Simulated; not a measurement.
**What a change does: single-point calculation on Zn**

System: Zn (P6₃/mmc, 2 atoms in the cell).
Method of the first run: DFT LDA, scalar-relativistic, plane waves, PAW, no spin polarisation.

The structure derives from an entry of the Crystallography Open Database. Text and figures count atoms from 1; the logs count them from 0 in places.

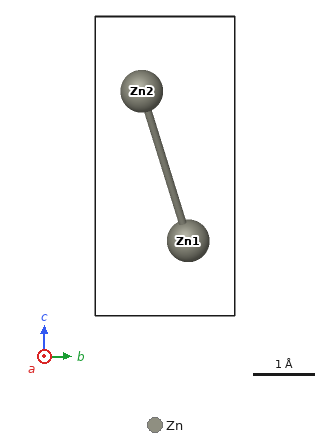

**Figure 1.** The input geometry (ball-and-stick view of the cell of the calculation, along the a axis; atoms are numbered from 1 in the order of the input). Near neighbours in the crystal (not all of them lie inside the picture): Zn has 12 Zn at 2.67 to 2.92 Å.

**Input, the first run**
```yaml
crystal:
  lattice:
    - [2.67, 0.0, 0.0]
    - [-1.335, 2.3122878281, 0.0]
    - [0.0, 0.0, 4.966]
  atoms:
    - { symbol: Zn, position: [0.3333333333, 0.6666666667, 0.25] }
    - { symbol: Zn, position: [0.6666666667, 0.3333333333, 0.75] }
basis:
  ecutwfc: 420
kpoints:
  mp_grid: { grid: [9, 9, 4] }
hamiltonian:
  xc: lda
scf:
  occupations: { method: gaussian, width: 0.1 }
output:
  forces: true
  stress: true
  eigenvalues: true
```

Command:
```bash
dft run input.yaml --threads 1 --pin off --max-ram 2560MiB --backend cpu --events-out ev --progress --plain --runs-dir out
```

Hardware: 1 thread of Arm Neoverse V1, 24 GiB of memory available, shared host.

**Output, shortened to warnings, some set-up lines, iterations and results (the first run)**
```
Basis set: ecut = 420 eV, 623 PW (Γ)
Symmetry: 24 space group operations
k-points: 36 of 324
Initial density: superposition of atomic densities (neutral atoms: chi_scale 0, normalization atom), corrected by the library's trained network
[...]
SCF iter   1: F=—  HF=-6492.352798 eV  |F-HF|=—  |Δ(HF+E_count)|=         —  Δρ=5.50e-3  dr2=3.26e-3  ethr=1.77e-3  ⟨swp⟩=5.0  Hψ=2888  notcnv=0
SCF iter   2: F=—  HF=-6492.352324 eV  |F-HF|=—  |Δ(HF+E_count)|=   4.73e-4  Δρ=1.77e-3  dr2=5.84e-4  ethr=1.36e-5  ⟨swp⟩=2.1  Hψ=1274  notcnv=0
SCF iter   3: F=—  HF=-6492.352216 eV  |F-HF|=—  |Δ(HF+E_count)|=   1.08e-4  Δρ=1.54e-3  dr2=2.60e-4  ethr=2.43e-6  ⟨swp⟩=2.0  Hψ=953  notcnv=0
SCF iter   4: F=—  HF=-6492.352184 eV  |F-HF|=—  |Δ(HF+E_count)|=   3.22e-5  Δρ=1.26e-4  dr2=1.83e-6  ethr=1.08e-6  ⟨swp⟩=2.6  Hψ=992  notcnv=0
SCF iter   5: F=—  HF=-6492.352185 eV  |F-HF|=—  |Δ(HF+E_count)|=   5.80e-7  Δρ=2.82e-5  dr2=1.16e-7  ethr=7.63e-9  ⟨swp⟩=2.1  Hψ=1032  notcnv=0
SCF iter   6: F=-6492.352185 eV  HF=-6492.352185 eV  |F-HF|=1.75e-8  |Δ(HF+E_count)|=   2.08e-7  Δρ=1.15e-5  dr2=2.18e-8  ethr=4.17e-10  ⟨swp⟩=5.3  Hψ=2540  notcnv=0
SCF 1 converged in 6 iterations: F = -6492.352185 eV  dr2 = 2.18e-8
SCF converged after 6 iterations
Free energy (F): -6492.352185 eV
Harris-Foulkes:  -6492.352185 eV  (|F-HF|=1.75e-8)
Internal energy: -6492.341947 eV  (E = F + TS)
E sigma→0 (E₀):  -6492.347066 eV
Entropy (-TS):   -0.010238 eV (-5.119 meV/atom)
Fermi energy:    10.757561 eV
--- Per-component energies (eV) ---
  E_band       = 84.246174
  E_kinetic    = 262.769013
  E_local      = -3093.647434  (includes V_loc(G=0)·N_el)
  E_nonlocal   = 1226.934275
  E_hartree    = 1291.412513
  E_xc         = -271.771299
  E_vxc        = -107.879734  (∫ρ·V_xc dr)
  E_paw        = -3506.854928  (= ΣΔE_a)
  E_vpaw       = -786.743672  (= ΣTr[D̂ρ^β])
  E_aug_tail   = -0.000748  (compensation charges beyond the density's cutoff)
  E_ewald      = -2404.297622
  E_core_change = 3.114283  (= ΣΔE_core)
  E_smearing   = -0.010238  (= −TS)
  E_closure    = 0.000000  (closes the sum)
  Σ components = -6492.352185   (vs F -6492.352185, Δ=0.00e0)
--- Forces (eV/Å), atoms counted from 1 ---
  atom   1  Zn    -0.00000000     0.00000000     0.00000000
  atom   2  Zn    -0.00000000    -0.00000000    -0.00000000
  max |Σ_I F_I| component: 1.67e-16 eV/Å
--- Stress (GPa, compression-positive) ---
       -9.689396       0.000000       0.000000
        0.000000      -9.689396       0.000000
        0.000000       0.000000      -7.400036
  P = ⅓ Tr σ = -8.9263 GPa (-89.263 kbar)
```

The input of the second run differs as follows (lines with − go, lines with + come):
```diff
-    - [2.67, 0.0, 0.0]
-    - [-1.335, 2.3122878281, 0.0]
-    - [0.0, 0.0, 4.966]
+    - [2.5514179379, 0.0, 0.0]
+    - [-1.275708969, 2.2095927499, 0.0]
+    - [0.0, 0.0, 4.8507390148]
-  mp_grid: { grid: [9, 9, 4] }
+  mp_grid: { grid: [15, 15, 7] }
```

What does this change do to the results?

With the same functional and potentials, the second run lies 85.9 meV per atom lower (other lines of the input change too). The pressure goes from −8.93 to 0.02 GPa. The volume per atom goes from 15.33 to 13.67 Å³. The number of SCF iterations is the same. The irreducible k-points go from 36 to 108. The plane waves at Γ go from 623 to 527.

**Output, shortened to warnings, some set-up lines, iterations and results (the second run)**
```
Basis set: ecut = 420 eV, 527 PW (Γ)
Symmetry: 24 space group operations
k-points: 108 of 1575
Initial density: superposition of atomic densities (neutral atoms: chi_scale 0, normalization atom), corrected by the library's trained network
[...]
SCF iter   1: F=—  HF=-6492.524772 eV  |F-HF|=—  |Δ(HF+E_count)|=         —  Δρ=6.34e-3  dr2=4.01e-3  ethr=1.77e-3  ⟨swp⟩=5.0  Hψ=8392  notcnv=0
SCF iter   2: F=—  HF=-6492.524267 eV  |F-HF|=—  |Δ(HF+E_count)|=   5.05e-4  Δρ=1.67e-3  dr2=4.48e-4  ethr=1.67e-5  ⟨swp⟩=2.0  Hψ=3779  notcnv=0
SCF iter   3: F=—  HF=-6492.524059 eV  |F-HF|=—  |Δ(HF+E_count)|=   2.08e-4  Δρ=1.43e-3  dr2=1.96e-4  ethr=1.87e-6  ⟨swp⟩=2.0  Hψ=2935  notcnv=0
SCF iter   4: F=—  HF=-6492.524041 eV  |F-HF|=—  |Δ(HF+E_count)|=   1.82e-5  Δρ=3.86e-4  dr2=1.49e-5  ethr=8.16e-7  ⟨swp⟩=1.0  Hψ=1721  notcnv=0
SCF iter   5: F=—  HF=-6492.524040 eV  |F-HF|=—  |Δ(HF+E_count)|=   7.11e-7  Δρ=6.09e-5  dr2=4.37e-7  ethr=6.23e-8  ⟨swp⟩=1.0  Hψ=1721  notcnv=0
SCF iter   6: F=-6492.524040 eV  HF=-6492.524040 eV  |F-HF|=6.82e-11  |Δ(HF+E_count)|=   7.30e-8  Δρ=7.35e-6  dr2=5.54e-9  ethr=4.17e-10  ⟨swp⟩=5.1  Hψ=7646  notcnv=0
SCF 1 converged in 6 iterations: F = -6492.524040 eV  dr2 = 5.54e-9
SCF converged after 6 iterations
Free energy (F): -6492.524040 eV
Harris-Foulkes:  -6492.524040 eV  (|F-HF|=6.82e-11)
Internal energy: -6492.522227 eV  (E = F + TS)
E sigma→0 (E₀):  -6492.523133 eV
Entropy (-TS):   -0.001814 eV (-0.907 meV/atom)
Fermi energy:    12.375639 eV
--- Per-component energies (eV) ---
  E_band       = 119.451104
  E_kinetic    = 265.304817
  E_local      = -2947.563606  (includes V_loc(G=0)·N_el)
  E_nonlocal   = 1225.156821
  E_hartree    = 1234.993874
  E_xc         = -273.926697
  E_vxc        = -110.584844  (∫ρ·V_xc dr)
  E_paw        = -3504.619365  (= ΣΔE_a)
  E_vpaw       = -782.850254  (= ΣTr[D̂ρ^β])
  E_aug_tail   = -0.000787  (compensation charges beyond the density's cutoff)
  E_ewald      = -2494.981566
  E_core_change = 3.114283  (= ΣΔE_core)
  E_smearing   = -0.001814  (= −TS)
  E_closure    = -0.000000  (closes the sum)
  Σ components = -6492.524040   (vs F -6492.524040, Δ=0.00e0)
--- Forces (eV/Å), atoms counted from 1 ---
  atom   1  Zn     0.00000000     0.00000000     0.00000000
  atom   2  Zn    -0.00000000    -0.00000000     0.00000000
  max |Σ_I F_I| component: 3.70e-17 eV/Å
--- Stress (GPa, compression-positive) ---
       -0.469271       0.000000       0.000000
        0.000000      -0.469271       0.000000
        0.000000       0.000000       1.009339
  P = ⅓ Tr σ = 0.0236 GPa (0.236 kbar)
```

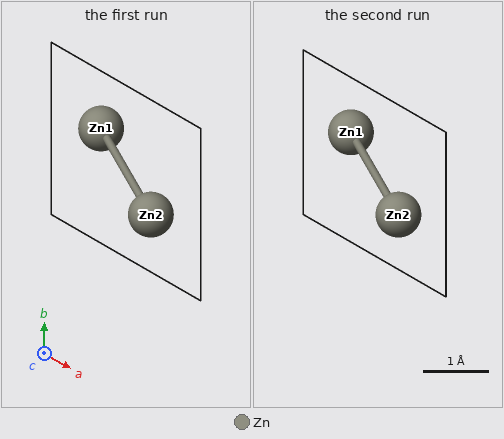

**Figure 2.** The two input geometries at one scale (ball-and-stick view of the cell of the calculation, along the c axis). The atoms keep their places relative to the cell (all moves are under 0.005 Å). Cell: a = b 2.670 → 2.551 Å (−4.4 %), c 4.966 → 4.851 Å (−2.3 %). Volume −10.8 %. Among the contacts that change: Zn1–Zn1 2.670 → 2.551 Å, Zn1–Zn2 2.923 → 2.838 Å.

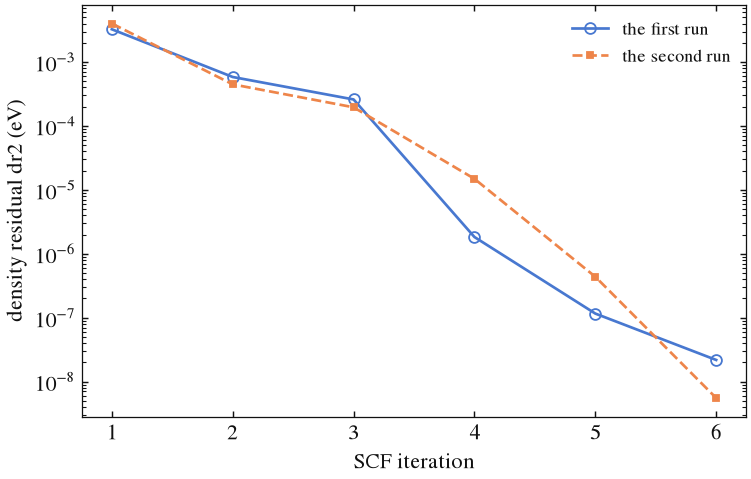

**Figure 3.** Convergence of the two runs: density residual dr2 against the SCF iteration. The first run takes 6 iterations in all, and the second run takes 6.

**The two runs side by side**

```tsv
quantity	the first run	the second run
outcome	converged	converged
free energy per atom (eV)	−3246.1761	−3246.2620
energy per atom, smearing taken to zero (eV)	−3246.1735	−3246.2616
gap on the mesh (eV)	0.00	0.00
pressure (GPa)	−8.93	0.02
volume per atom (Å³)	15.33	13.67
largest force (eV/Å)	0.000	0.000
SCF iterations	6	6
irreducible k-points	36	108
plane waves at Γ	623	527
wall time (shared host)	1.2 s	2.6 s
```

For the first run: The cell is under a tension of 8.9 GPa at this level, so it is not at its volume of zero pressure.
